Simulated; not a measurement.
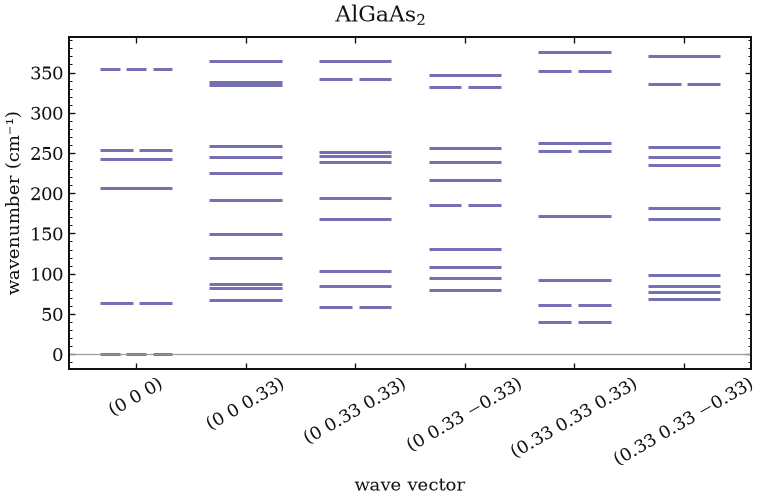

The picture above shows the phonon frequencies at several wave vectors (in fractions of the reciprocal vectors of the given cell) for AlGaAs₂, space group R3m (No. 160). Imaginary frequencies are drawn as negative.

Structure:
```
CELL_PARAMETERS angstrom
2.00407 1.15705 6.54418
-2.00407 1.15705 6.54418
0.00000 -2.31410 6.54418
ATOMIC_POSITIONS crystal
Al 0.99976 0.99976 0.99976
Ga 0.50015 0.50015 0.50015
As 0.12499 0.12499 0.12499
As 0.62511 0.62511 0.62511
```

Computed with an electronic-structure code: harmonic phonon frequencies at the irreducible points of a q mesh with atoms at rest in the given cell, q in fractions of the reciprocal cell vectors, no long-range term at q = 0, imaginary frequencies are negative, the first points where there are many; plane waves with PAW datasets. Level: PBEsol, no spin polarisation.

- wave cutoff: 420 eV
- k mesh: 12×12×12
- occupations: fixed
- pressure: 0 GPa
- phonon method: linear response
- q mesh: 3×3×3

Is the structure dynamically stable by these modes?

No frequency is imaginary, so the structure is stable to these displacements at the wave vectors computed.

What is the highest frequency?

The highest mode among the wave vectors computed lies at 375.3 cm⁻¹, at (0.33 0.33 0.33) (at the zone centre itself the field of polar modes is left out).

Note: response not fully shown to be converged on the k mesh; image ties in doubt; phonon interpolation lacks quadrupole term.

Timing: the PBEsol phonon run behind this took 50 min of wall time on 4 threads of Intel Xeon 6975P-C (Granite Rapids), with a peak memory of 8 GiB. The command was `dft run input.yaml --threads 4 --pin off --max-ram 12288MiB --backend cpu --events-out ev --progress --plain --runs-dir out`. The host was shared, so the time is rough. The program was a development build.
